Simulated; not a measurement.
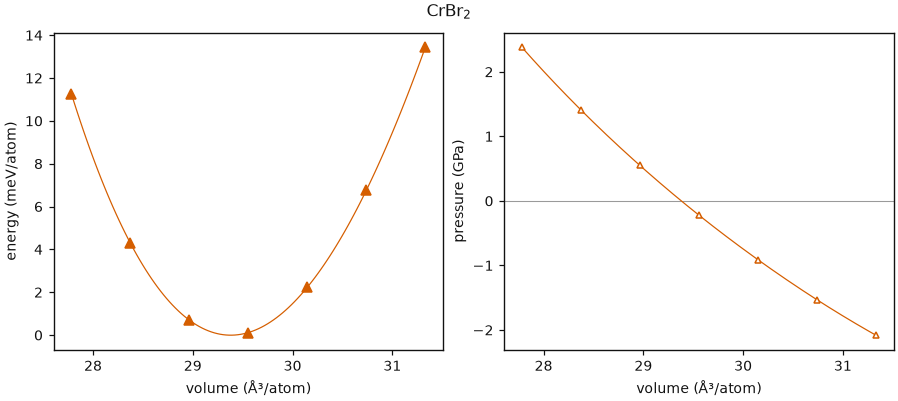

The picture above shows the energy and pressure against volume for CrBr₂, space group C2/m (No. 12).

Cell as given: a = 4.168 Å, b = 4.168 Å, c = 6.507 Å, α = 95.76°, β = 95.76°, γ = 52.12°; 3 atoms.

Method: plane-wave DFT, collinear spins; energies at scaled volumes of the given cell, shape and fractions fixed, counted from the fit's minimum, third-order Birch-Murnaghan fit. Level: PBE, collinear spin.

| setting | value |
| --- | --- |
| k mesh | 8×8×4 |
| occupations | Fermi–Dirac |
| smearing width | 0.05 eV |
| potentials | built-in PAW |
| wave cutoff | 420 eV |
| density cutoff | 1680 eV |

**Give the fitted equation-of-state parameters.**

A third-order Birch–Murnaghan fit gives V0 = 29.38 Å³/atom, B0 = 37.5 GPa and B′ = 4.6.

**Read off the course of the pressure.**

It falls from 2.38 GPa at volume 27.78 Å³/atom to −2.08 GPa at 31.33 Å³/atom, and changes sign near 29.39 Å³/atom.

Caveats: shape and atomic fractions are frozen while scaling, which makes layered, chain and framework solids too stiff.

The computed values:

```json
{"volume (Å³/atom)": "27.78", "energy (meV/atom)": "11.26", "pressure (GPa)": "2.38"}
{"volume (Å³/atom)": "28.37", "energy (meV/atom)": "4.30", "pressure (GPa)": "1.41"}
{"volume (Å³/atom)": "28.97", "energy (meV/atom)": "0.70", "pressure (GPa)": "0.55"}
{"volume (Å³/atom)": "29.56", "energy (meV/atom)": "0.12", "pressure (GPa)": "-0.22"}
{"volume (Å³/atom)": "30.15", "energy (meV/atom)": "2.24", "pressure (GPa)": "-0.91"}
{"volume (Å³/atom)": "30.74", "energy (meV/atom)": "6.76", "pressure (GPa)": "-1.53"}
{"volume (Å³/atom)": "31.33", "energy (meV/atom)": "13.43", "pressure (GPa)": "-2.08"}
```

A run of the PBE equation of state behind this (3 atoms in its input) took 1.8 min on one thread of Intel Xeon at 2.3 GHz. The host was shared, so the time is rough. The program was a development build.
